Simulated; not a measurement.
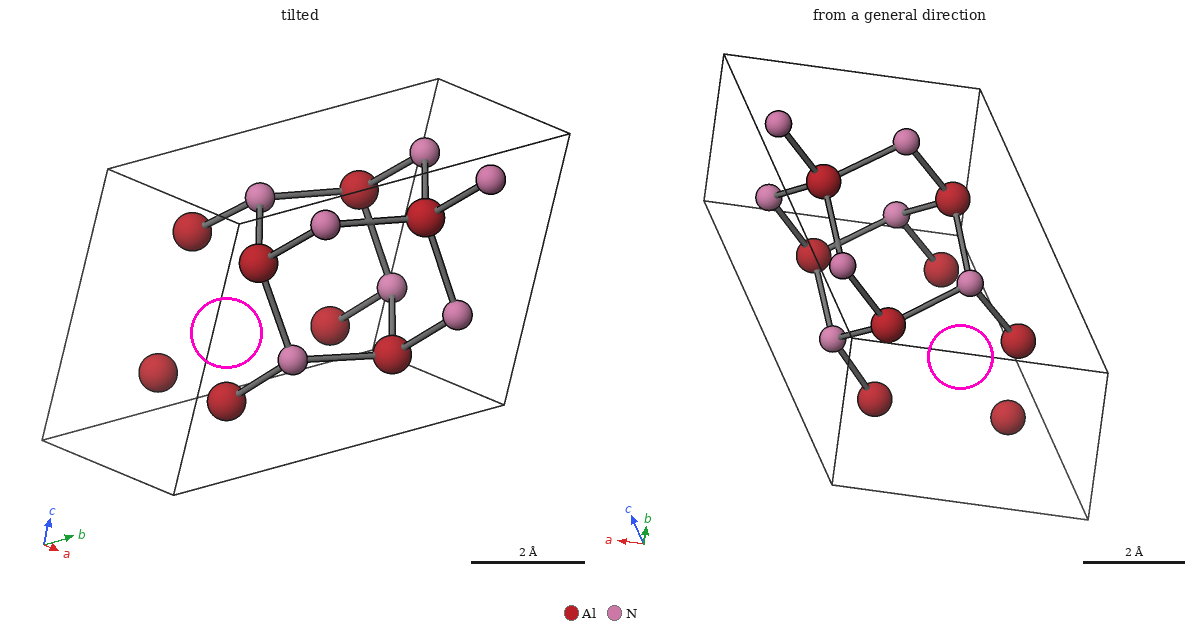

The image is a ball-and-stick drawing of a crystal, viewed slightly off an axis and from a general direction. The wireframe shows the supercell. The host is AlN, in a cell of 16 sites, and the cell carries a charge of +1. A ring marks the defect's site.

Where does the cell differ from the host, and how?

Answer. A nitrogen vacancy. Around the empty site lie four Al at about 2.0 Å.

The atoms were relaxed in the host's cell with DFT PBE, scalar-relativistic, plane waves, PAW.

Timing: the PBE relaxation behind this (15 atoms in its input) needed 1.5 s (wall time) on 4 threads of Intel Xeon 6975P-C (Granite Rapids), with a peak memory of 0.41 GiB. The machine was shared, and the program was a development build.
